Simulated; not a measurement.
# Energy of Ti along a shift of atoms along one path

System: Ti (2 atoms in the cell).
Method: DFT r2SCAN, scalar-relativistic, plane waves, PAW, no spin polarisation.

The 6 runs differ only in the geometry, by a shift of atoms along one path in a fixed cell. The shift s is measured from run 4: Ti1 moves along the Cartesian direction (0.82, −0.41, 0.41), and Ti2 with it in fixed proportion. The structure derives from an entry of the Crystallography Open Database.

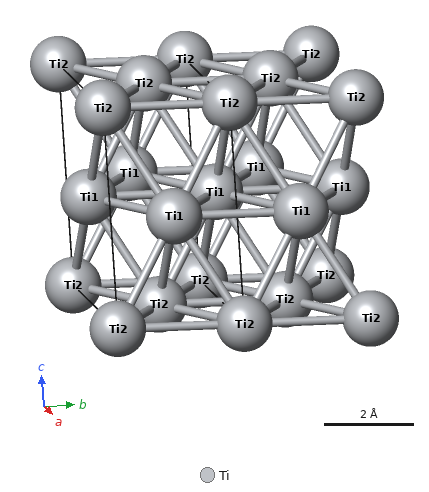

Figure 1. The structure of run 4 (ball-and-stick view of the cell 2 times as large as that of the calculation, set on its symmetry axes, repeated 1 × 2 × 1, seen slightly off an axis; atoms are numbered from 1 in the order of the input). An atom can appear more than once, as a periodic image.

## Input of run 4
```yaml
crystal:
  lattice:
    - [0.0, -2.0551516167, -2.0551516167]
    - [-2.0551516167, 0.0, -2.0551516167]
    - [2.0551516167, 2.0551516167, -4.1103032334]
  atoms:
    - { symbol: Ti, position: [0.5059593894, 0.4880812212, 0.5] }
    - { symbol: Ti, position: [-0.0059593894, 0.0119187788, 0.0] }
basis:
  ecutwfc: 500
kpoints:
  mp_grid: { grid: [24, 24, 24] }
hamiltonian:
  xc: r2scan
scf:
  occupations: { method: gaussian, width: 0.15 }
output:
  forces: true
  stress: true
  eigenvalues: true
```

Command:
```bash
dft run input.yaml --threads 2 --pin off --max-ram 5120MiB --backend cpu --events-out ev --progress --plain --runs-dir out
```

Run 5 differs from it as follows:
```diff
-    - { symbol: Ti, position: [0.5059593894, 0.4880812212, 0.5] }
-    - { symbol: Ti, position: [-0.0059593894, 0.0119187788, 0.0] }
+    - { symbol: Ti, position: [0.5089390841, 0.4821218319, 0.5] }
+    - { symbol: Ti, position: [-0.0089390841, 0.0178781681, 0.0] }
```

## Results, with one run withheld

```csv
run,shift s of Ti1 (Å),"free energy per atom, from the lowest run given (meV)",pressure (GPa),force along the path (eV/Å)
1,−0.1500,13.01,−0.21,0.428
2,−0.0900,3.17,−0.03,0.224
3,−0.0150,0.00,0.03,−0.057
4,0.0000,0.64,0.02,−0.113
5,0.0150,?,?,?
6,0.0600,7.33,−0.11,−0.329
```

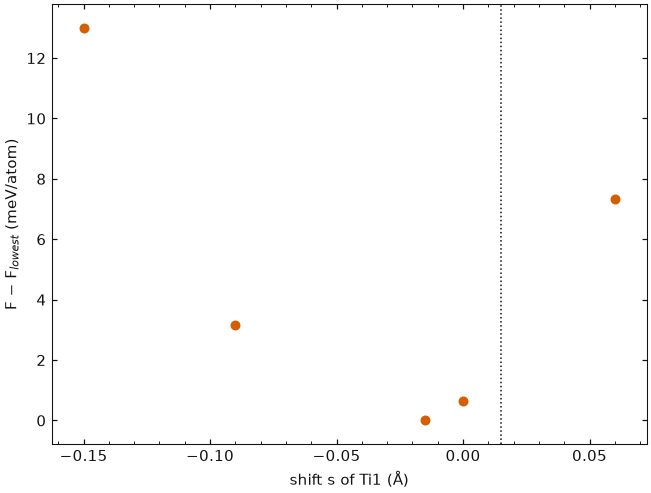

Figure 2. Free energy per atom of the runs given; the dotted line marks run 5.

Estimate the energy of run 5 from the others.

A cubic polynomial in the coordinate, fitted to the 5 runs given, misses them by at most 0.01 meV per atom. With x = s + 0.0390, it reads F = −0.10137 − 17.437 x + 921.56 x² + 130.23 x³ (meV per atom). At run 5 it gives 1.66 meV per atom, and the run itself gives 1.70. The slope of the fit gives a force −dF/ds of −0.166 eV/Å along the path (summed over the atoms that move), and the printed forces give −0.169 eV/Å. The fit has its minimum at s = −0.0296 Å.

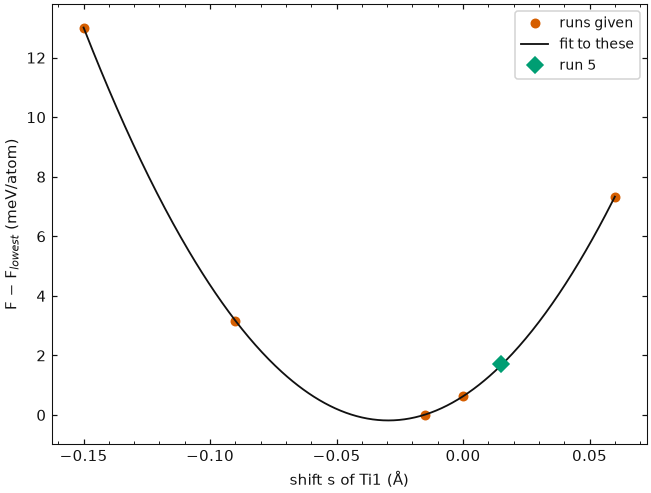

Figure 3. The fit and the withheld run.

## Output, shortened to warnings, some set-up lines, iterations and results (run 5)
```
Basis set: ecut = 500 eV, 893 PW (Γ), exchange–correlation on 96×96×160 points (64 copies of the dense FFT grid, shifted against one another)
Symmetry: 4 space group operations
k-points: 3614 of 13824
Initial density: superposition of atomic densities (neutral atoms: chi_scale 0, normalization atom), corrected by the library's trained network
[...]
SCF iter   1: F=—  HF=-5008.575138 eV  |F-HF|=—  |Δ(HF+E_count)|=         —  Δρ=1.56e-2  dr2=7.87e-2  dr2_τ=1.60e-2  ethr=1.77e-3  ⟨swp⟩=3.3  Hψ=243101  notcnv=0
SCF iter   2: F=—  HF=-5008.610526 eV  |F-HF|=—  |Δ(HF+E_count)|=   3.54e-2  Δρ=4.80e-3  dr2=7.98e-3  dr2_τ=7.67e-4  ethr=3.28e-4  ⟨swp⟩=2.4  Hψ=130704  notcnv=0  defer=32
SCF iter   3: F=—  HF=-5008.610563 eV  |F-HF|=—  |Δ(HF+E_count)|=   3.71e-5  Δρ=1.35e-3  dr2=2.52e-4  dr2_τ=1.00e-4  ethr=3.33e-5  ⟨swp⟩=2.9  Hψ=105584  notcnv=0  defer=32
SCF iter   4: F=—  HF=-5008.611065 eV  |F-HF|=—  |Δ(HF+E_count)|=   5.01e-4  Δρ=3.43e-4  dr2=1.63e-5  dr2_τ=2.95e-6  ethr=1.05e-6  ⟨swp⟩=2.0  Hψ=94508  notcnv=0  defer=32
SCF iter   5: F=—  HF=-5008.611102 eV  |F-HF|=—  |Δ(HF+E_count)|=   3.74e-5  Δρ=2.52e-5  dr2=6.17e-7  dr2_τ=1.49e-8  ethr=6.81e-8  ⟨swp⟩=2.0  Hψ=100035  notcnv=0  defer=32
SCF iter   6: F=—  HF=-5008.611102 eV  |F-HF|=—  |Δ(HF+E_count)|=   1.69e-7  Δρ=2.72e-5  dr2=1.14e-6  dr2_τ=9.51e-9  ethr=4.17e-10  ⟨swp⟩=5.1  Hψ=249474  notcnv=0
SCF iter   7: F=-5008.611102 eV  HF=-5008.611102 eV  |F-HF|=2.02e-9  |Δ(HF+E_count)|=   2.81e-7  Δρ=2.79e-6  dr2=3.05e-9  dr2_τ=1.16e-10  ethr=4.17e-10  ⟨swp⟩=2.1  Hψ=197885  …
SCF 1 converged in 7 iterations: F = -5008.611102 eV  dr2 = 3.05e-9
SCF converged after 7 iterations
Free energy (F): -5008.611102 eV
Harris-Foulkes:  -5008.611102 eV  (|F-HF|=2.02e-9)
Internal energy: -5008.575877 eV  (E = F + TS)
E sigma→0 (E₀):  -5008.593489 eV
Entropy (-TS):   -0.035225 eV (-17.612 meV/atom)
Fermi energy:    13.250984 eV
--- Per-component energies (eV) ---
  E_band       = -340.847365
  E_kinetic    = 544.934814
  E_local      = -1618.446131  (includes V_loc(G=0)·N_el)
  E_nonlocal   = 14.653735
  E_hartree    = 662.617897
  E_xc         = -185.575129
  E_vxc        = -265.338532  (∫ρ·V_xc dr)
  E_paw        = -2113.440220  (= ΣΔE_a)
  E_vpaw       = -360.193107  (= ΣTr[D̂ρ^β])
  E_aug_tail   = 0.000181  (compensation charges beyond the density's cutoff)
  E_vtau       = 18.303549  (kinetic-family band-sum trace: ∫τ·v_τ [+ j·A + Jᵃ·Aᵃ] dr)
  E_ewald      = -2312.814108
  E_core_change = -0.506914  (= ΣΔE_core)
  E_smearing   = -0.035225  (= −TS)
  E_closure    = 0.000000  (closes the sum)
  Σ components = -5008.611102   (vs F -5008.611102, Δ=0.00e0)
--- Forces (eV/Å), atoms counted from 1 ---
  atom   1  Ti    -0.06850894     0.03507159    -0.03507159
  atom   2  Ti     0.06850894    -0.03507159     0.03507159
  max |Σ_I F_I| component: 1.39e-17 eV/Å
--- Stress (GPa, compression-positive) ---
       -0.033891      -0.054206       0.054206
       -0.054206       0.016940      -0.012074
        0.054206      -0.012074       0.016940
  P = ⅓ Tr σ = -0.0000 GPa (-0.000 kbar)
```

Timing: 6 timed runs behind this (r2SCAN single point; inputs of 2 atoms) took 49 to 58 s of wall time each (median 53 s), on 2 threads of Intel Xeon 6975P-C (Granite Rapids). The hosts were shared, and the program was a development build.
